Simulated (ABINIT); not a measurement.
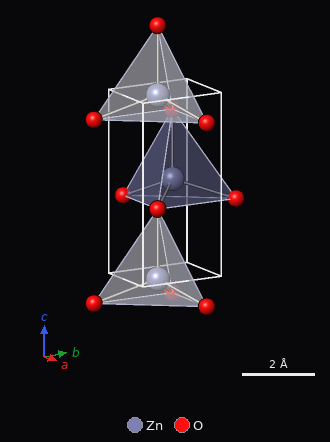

*The structure (polyhedral view of the cell of the calculation, seen slightly off an axis; polyhedra are completed across the faces of the cell).*

Run report: ZnO, positron calculation (part 1 of 2)

ZnO (4 atoms in the cell), computed with Kohn-Sham DFT of a periodic cell, PBEsol, JTH PAW PBE v2.0, no spin polarisation (ABINIT 10.8.3).

The structure derives from an entry of the Crystallography Open Database.

### Output
```
.Version 10.8.3 of ABINIT
 DATASET    1 : space group P6_3 m c (#186); Bravais hP (primitive hexag.)
================================================================================
 Values of the parameters that define the memory need for DATASET  1.
     intxc =       0    ionmov =       0      iscf =      17    lmnmax =      18
     lnmax =       6     mgfft =      40  mpssoang =       3    mqgrid =    3001
     natom =       4  nloc_mem =       2    nspden =       1   nspinor =       1
    nsppol =       1      nsym =      12    n1xccc =       1    ntypat =       2
    occopt =       3   xclevel =       2
       mpw =        1182          nfft =       23040          nkpt =          21
 PAW method is used; the additional fine FFT grid is defined by:
   mgfftf=        54    nfftf =     69984
================================================================================
================================================================================

 DATASET    2 : space group P6_3 m c (#186); Bravais hP (primitive hexag.)
================================================================================
 Values of the parameters that define the memory need for DATASET  2.
     intxc =       0    ionmov =       0      iscf =      17    lmnmax =      18
     lnmax =       6     mgfft =      40  mpssoang =       3    mqgrid =    3001
     natom =       4  nloc_mem =       2    nspden =       1   nspinor =       1
    nsppol =       1      nsym =      12    n1xccc =       1    ntypat =       2
    occopt =       2   xclevel =       2
       mpw =         583          nfft =       23040          nkpt =           1
 PAW method is used; the additional fine FFT grid is defined by:
   mgfftf=        54    nfftf =     69984
================================================================================
================================================================================

--------------------------------------------------------------------------------
------------- Echo of variables that govern the present computation ------------
--------------------------------------------------------------------------------
 -outvars: echo values of preprocessed input variables --------
            acell      6.1403022187E+00  6.1403022187E+00  9.8373643012E+00 Bohr
              amu      6.53900000E+01  1.59994000E+01
             ecut      1.80000000E+01 Hartree
           getden1          0
           getden2          1
              ixc     -116133
      ixcpositron1          1
      ixcpositron2          3
           jdtset        1    2
           kptopt1          1
           kptopt2          0
         kptrlatt        6    0    0      0    6    0      0    0    4
          kptrlen1     3.68418133E+01
          kptrlen2     3.00000000E+01
            natom           4
            nband1         22
            nband2          1
           ndtset           2
            ngfft          24      24      40
          ngfftdg          36      36      54
             nkpt1         21
             nkpt2          1
            nstep          80
             nsym          12
           ntypat           2
           occopt1          3
           occopt2          2
        optforces1          2
        optforces2          0
        optstress1          1
        optstress2          0
        pawecutdg      3.60000000E+01 Hartree
         positron1          0
         positron2          1
           prtden1          1
           prtden2          0
        prtebands           0
           prteig           0
            prtwf           0
            rprim      1.0000000000E+00  0.0000000000E+00  0.0000000000E+00
                      -5.0000000000E-01  8.6602540380E-01  0.0000000000E+00
                       0.0000000000E+00  0.0000000000E+00  1.0000000000E+00
           shiftk1     0.00000000E+00  0.00000000E+00  0.00000000E+00
           shiftk2     5.00000000E-01  5.00000000E-01  5.00000000E-01
          spgroup         186
           toldfe1     0.00000000E+00 Hartree
           toldfe2     1.00000000E-09 Hartree
           tolvrs1     1.00000000E-10
           tolvrs2     0.00000000E+00
           tsmear1     1.83746611E-03 Hartree
           tsmear2     1.00000000E-02 Hartree
            typat      1  1  2  2
           useylm           1
           xangst      1.6246540000E+00  9.3799442426E-01  0.0000000000E+00
                      -6.0124275928E-17  1.8759888485E+00  2.6028545000E+00
                      -6.0124275928E-17  1.8759888485E+00  4.5758702681E+00
                       1.6246540000E+00  9.3799442426E-01  1.9730157681E+00
            xcart      3.0701511094E+00  1.7725525695E+00  0.0000000000E+00
                      -1.1361841502E-16  3.5451051389E+00  4.9186821506E+00
                      -1.1361841502E-16  3.5451051389E+00  8.6471415944E+00
                       3.0701511094E+00  1.7725525695E+00  3.7284594438E+00
             xred      6.6666666667E-01  3.3333333333E-01  0.0000000000E+00
                       3.3333333333E-01  6.6666666667E-01  5.0000000000E-01
                       3.3333333333E-01  6.6666666667E-01  8.7901000000E-01
                       6.6666666667E-01  3.3333333333E-01  3.7901000000E-01
            znucl       30.00000    8.00000

================================================================================

 chkinp: Checking input parameters for consistency, jdtset=   1.

 chkinp: Checking input parameters for consistency, jdtset=   2.

================================================================================
== DATASET  1 ==================================================================

--- !DatasetInfo
iteration_state: {dtset: 1, }
dimensions: {natom: 4, nkpt: 21, mband: 22, nsppol: 1, nspinor: 1, nspden: 1, mpw: 1182, }
cutoff_energies: {ecut:  18.0, pawecutdg:  36.0, }
electrons: {nelect:   3.60000000E+01, charge:   0.00000000E+00, occopt:   3.00000000E+00, tsmear:   1.83746611E-03, }
meta: {optdriver: 0, ionmov: 0, optcell: 0, iscf: 17, paral_kgb: 0, }
...

 Real(R)+Recip(G) space primitive vectors, cartesian coordinates (Bohr,Bohr^-1):
 R(1)=  6.1403022  0.0000000  0.0000000  G(1)=  0.1628584  0.0940264  0.0000000
 R(2)= -3.0701511  5.3176577  0.0000000  G(2)=  0.0000000  0.1880527  0.0000000
 R(3)=  0.0000000  0.0000000  9.8373643  G(3)=  0.0000000  0.0000000  0.1016532
 Unit cell volume ucvol=  3.2120987E+02 bohr^3
 Angles (23,13,12)=  9.00000000E+01  9.00000000E+01  1.20000000E+02 degrees

 Coarse grid specifications (used for wave-functions):

 getcut: wavevector=  0.0000  0.0000  0.0000  ngfft=  24  24  40
         ecut(hartree)=     18.000   => boxcut(ratio)=   2.04654

 Fine grid specifications (used for densities):

 getcut: wavevector=  0.0000  0.0000  0.0000  ngfft=  36  36  54
         ecut(hartree)=     36.000   => boxcut(ratio)=   2.03235

--- Pseudopotential description ------------------------------------------------
- pspini: atom type   1  psp file is ./Zn.GGA_PBE-JTH.xml
 Pseudopotential format is: paw10
 basis_size (lnmax)=  6 (lmn_size= 18), orbitals=   0   0   1   1   2   2
 Spheres core radius: rc_sph= 2.30769763
 Shapefunction is SIN type: shapef(r)=[sin(pi*r/rshp)/(pi*r/rshp)]**2
 Radius for shape functions =  1.80965103
 Compensation charge density is not taken into account in XC energy/potential

- pspini: atom type   2  psp file is ./O.GGA_PBE-JTH.xml
 Pseudopotential format is: paw10
 basis_size (lnmax)=  4 (lmn_size=  8), orbitals=   0   0   1   1
 Spheres core radius: rc_sph= 1.41465230
 Shapefunction is SIN type: shapef(r)=[sin(pi*r/rshp)/(pi*r/rshp)]**2
 Radius for shape functions =  1.20231231
 Compensation charge density is not taken into account in XC energy/potential

   9.24308564E+02                                ecore*ucvol(ha*bohr**3)
--------------------------------------------------------------------------------

================================================================================

--- !BeginCycle
iteration_state: {dtset: 1, }
solver: {iscf: 17, nstep: 80, nline: 4, wfoptalg: 10, }
tolerances: {tolvrs: 1.00E-10, }
...

     iter   Etot(hartree)      deltaE(h)  residm     nres2
 ETOT  1  -160.16635668419    -1.602E+02 6.326E+00 6.141E+00
 ETOT  2  -160.90214431651    -7.358E-01 3.683E-01 1.947E+01
 ETOT  3  -160.85807290662     4.407E-02 2.605E-01 8.483E+00
 ETOT  4  -160.83751282952     2.056E-02 1.173E-01 3.308E+00
 ETOT  5  -160.85314082133    -1.563E-02 1.954E-02 2.561E+00
 ETOT  6  -160.85430541677    -1.165E-03 2.750E-02 2.197E+00
 ETOT  7  -160.84882599105     5.479E-03 6.457E-03 3.422E-01
 ETOT  8  -160.84984176181    -1.016E-03 1.797E-03 4.217E-01
 ETOT  9  -160.84999384748    -1.521E-04 7.104E-04 1.824E-01
 ETOT 10  -160.84942856341     5.653E-04 5.499E-04 5.557E-02
 ETOT 11  -160.84921747363     2.111E-04 6.873E-04 2.890E-02
 ETOT 12  -160.84961740191    -3.999E-04 1.031E-04 1.644E-01
 ETOT 13  -160.84959122593     2.618E-05 4.134E-05 1.567E-01
 ETOT 14  -160.84961010229    -1.888E-05 1.332E-04 1.625E-01
 ETOT 15  -160.84963917681    -2.907E-05 1.991E-05 1.909E-01
 ETOT 16  -160.84971151191    -7.234E-05 1.342E-05 2.246E-01
 ETOT 17  -160.84956200108     1.495E-04 1.421E-05 1.786E-01
 ETOT 18  -160.84960493335    -4.293E-05 1.723E-06 1.844E-01
 ETOT 19  -160.84934725725     2.577E-04 7.135E-05 1.040E-01
 ETOT 20  -160.84908443856     2.628E-04 1.770E-04 8.493E-03
 ETOT 21  -160.84926231731    -1.779E-04 2.691E-05 8.376E-03
 ETOT 22  -160.84925961952     2.698E-06 1.399E-06 4.501E-03
 ETOT 23  -160.84925031891     9.301E-06 1.636E-05 1.742E-03
 ETOT 24  -160.84932827512    -7.796E-05 1.193E-04 3.038E-02
 ETOT 25  -160.84929292482     3.535E-05 3.887E-05 3.210E-02
 ETOT 26  -160.84926658932     2.634E-05 3.186E-06 1.198E-02
 ETOT 27  -160.84923096018     3.563E-05 3.465E-05 5.960E-04
 ETOT 28  -160.84924280782    -1.185E-05 2.018E-06 6.075E-06
 ETOT 29  -160.84924284472    -3.690E-08 4.176E-07 3.968E-06
 ETOT 30  -160.84924285583    -1.110E-08 2.258E-07 2.915E-06
 ETOT 31  -160.84924293982    -8.400E-08 1.771E-07 4.609E-05
 ETOT 32  -160.84924285487     8.496E-08 7.445E-08 1.905E-05
 ETOT 33  -160.84924284135     1.352E-08 2.579E-08 3.560E-07
 ETOT 34  -160.84924284462    -3.272E-09 5.469E-09 4.330E-07
 ETOT 35  -160.84924284460     2.080E-11 8.402E-09 1.789E-07
 ETOT 36  -160.84924284426     3.438E-10 7.052E-09 3.035E-08
 ETOT 37  -160.84924284462    -3.635E-10 2.710E-09 1.959E-09
 ETOT 38  -160.84924284465    -2.967E-11 9.796E-10 3.067E-09
 ETOT 39  -160.84924284467    -1.924E-11 5.377E-10 8.239E-09
 ETOT 40  -160.84924284467    -3.467E-12 1.663E-10 7.945E-09
 ETOT 41  -160.84924284467     3.240E-12 3.182E-10 6.419E-09
 ETOT 42  -160.84924284468    -9.209E-12 7.758E-11 1.842E-08
 ETOT 43  -160.84924284466     2.083E-11 4.472E-11 1.024E-08
 ETOT 44  -160.84924284468    -1.870E-11 3.213E-11 1.428E-08
 ETOT 45  -160.84924284467     6.679E-12 2.361E-11 1.239E-08
 ETOT 46  -160.84924284464     2.527E-11 7.791E-12 9.905E-10
 ETOT 47  -160.84924284464     6.821E-13 1.427E-11 2.370E-11

 At SCF step   47       nres2   =  2.37E-11 < tolvrs=  1.00E-10 =>converged.

 Cartesian components of stress tensor (hartree/bohr^3)
  sigma(1 1)=  1.53319292E-04  sigma(3 2)=  0.00000000E+00
  sigma(2 2)=  1.53319292E-04  sigma(3 1)=  0.00000000E+00
  sigma(3 3)=  9.53086661E-05  sigma(2 1)=  0.00000000E+00

--- !ResultsGS
iteration_state: {dtset: 1, }
comment   : Summary of ground state results
lattice_vectors:
- [  6.1403022,   0.0000000,   0.0000000, ]
- [ -3.0701511,   5.3176577,   0.0000000, ]
- [  0.0000000,   0.0000000,   9.8373643, ]
lattice_lengths: [   6.14030,    6.14030,    9.83736, ]
lattice_angles: [ 90.000,  90.000, 120.000, ] # degrees, (23, 13, 12)
lattice_volume:   3.2120987E+02
convergence: {deltae:  6.821E-13, res2:  2.370E-11, residm:  1.427E-11, diffor: null, }
etotal    :  -1.60849243E+02
entropy   :   0.00000000E+00
fermie    :   2.32575588E-01
cartesian_stress_tensor: # hartree/bohr^3
- [  1.53319292E-04,   0.00000000E+00,   0.00000000E+00, ]
- [  0.00000000E+00,   1.53319292E-04,   0.00000000E+00, ]
- [  0.00000000E+00,   0.00000000E+00,   9.53086661E-05, ]
pressure_GPa:  -3.9419E+00
xred      :
- [  6.6667E-01,   3.3333E-01,   0.0000E+00, Zn]
- [  3.3333E-01,   6.6667E-01,   5.0000E-01, Zn]
- [  3.3333E-01,   6.6667E-01,   8.7901E-01,  O]
- [  6.6667E-01,   3.3333E-01,   3.7901E-01,  O]
cartesian_forces: # hartree/bohr
- [  3.50815986E-28,   2.02543704E-28,  -1.25083200E-03, ]
- [ -3.50815986E-28,  -2.02543704E-28,  -1.25083200E-03, ]
- [ -0.00000000E+00,  -0.00000000E+00,   1.25083200E-03, ]
- [ -0.00000000E+00,  -0.00000000E+00,   1.25083200E-03, ]
force_length_stats: {min:   1.25083200E-03, max:   1.25083200E-03, mean:   1.25083200E-03, }
...

 Integrated electronic density in atomic spheres:
 ------------------------------------------------
 Atom  Sphere_radius  Integrated_density
    1        2.30770         10.90247597
    2        2.30770         10.90247597
    3        1.41465          4.52941213
    4        1.41465          4.52941213

================================================================================

 ----iterations are completed or convergence reached----

 Mean square residual over all n,k,spin=   15.254E-14; max=  14.268E-12
 reduced coordinates (array xred) for    4 atoms
       0.666666666667      0.333333333333      0.000000000000
       0.333333333333      0.666666666667      0.500000000000
       0.333333333333      0.666666666667      0.879010000000
       0.666666666667      0.333333333333      0.379010000000
 rms dE/dt=  7.1061E-03; max dE/dt=  1.2026E-02; dE/dt below (all hartree)
    1      -0.000000000000      0.000000000000      0.012026005544
    2       0.000000000000      0.000000000000      0.012026005544
    3       0.000000000000      0.000000000000     -0.012583774519
    4       0.000000000000      0.000000000000     -0.012583774519

 cartesian coordinates (angstrom) at end:
    1      1.62465400000000     0.93799442425686     0.00000000000000
    2     -0.00000000000000     1.87598884851371     2.60285450000000
    3     -0.00000000000000     1.87598884851371     4.57587026809000
    4      1.62465400000000     0.93799442425686     1.97301576809000

 cartesian forces (hartree/bohr) at end:
    1      0.00000000000000     0.00000000000000    -0.00125083199674
    2     -0.00000000000000    -0.00000000000000    -0.00125083199674
    3     -0.00000000000000    -0.00000000000000     0.00125083199674
    4     -0.00000000000000    -0.00000000000000     0.00125083199674
 frms,max,avg= 7.2216819E-04 1.2508320E-03   0.000E+00  0.000E+00  2.835E-05 h/b
```

Command: `abinit run.abi > log 2>&1`.
